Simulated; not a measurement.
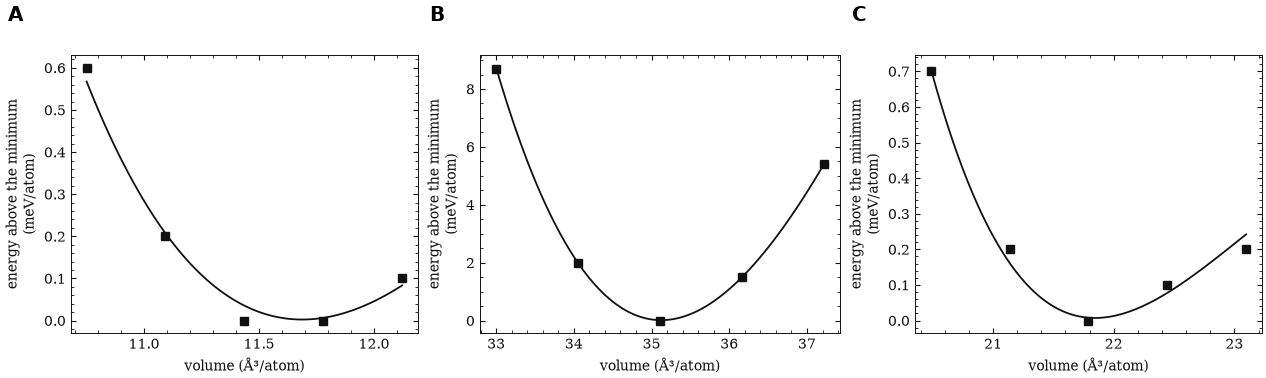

Each panel shows the energy above the minimum against volume for one of these solids: BN, P6_3/mmc (No. 194); Te, P3_121 (No. 152); WS₂, P6_3/mmc (No. 194).

Method: third-order Birch-Murnaghan fit to density functional energies at scaled volumes of the given relaxed cell, shape and atoms relaxed at each volume (as far as symmetry leaves them free); energies count from the fitted minimum; plane waves with PAW datasets, Γ-centred k mesh. Level: PBE, no spin polarisation.

Match the panels to the solids.

Answer. A is BN (energy above the minimum from 0.0 meV/atom to 0.6 meV/atom, V0 11.69 Å³/atom, B0 1.82 GPa); B is Te (energy above the minimum from 0.0 meV/atom to 8.7 meV/atom, V0 35.12 Å³/atom, B0 17.3 GPa); C is WS₂ (energy above the minimum from 0.0 meV/atom to 0.7 meV/atom, V0 21.84 Å³/atom, B0 1.71 GPa).

For BN, limits of the calculation: pressure derivative unusual; weakly bound, no dispersion correction.

For Te, limits of the calculation: a crossing between the sampled k points may be missed; pressure derivative unusual.

For WS₂, limits of the calculation: pressure derivative unusual; weakly bound, no dispersion correction.

Wall-clock times with 3 to 6 atoms in the input, where recorded: PBE cell relaxation (3 runs), 5.1 s to 2.8 min each; PBE fixed-volume relaxation (12 runs), 12 to 66 s each. They ran on 1 to 2 threads of various Intel Xeon processors. Each time covers all that its run computed. The hosts were shared, and the program was a development build.
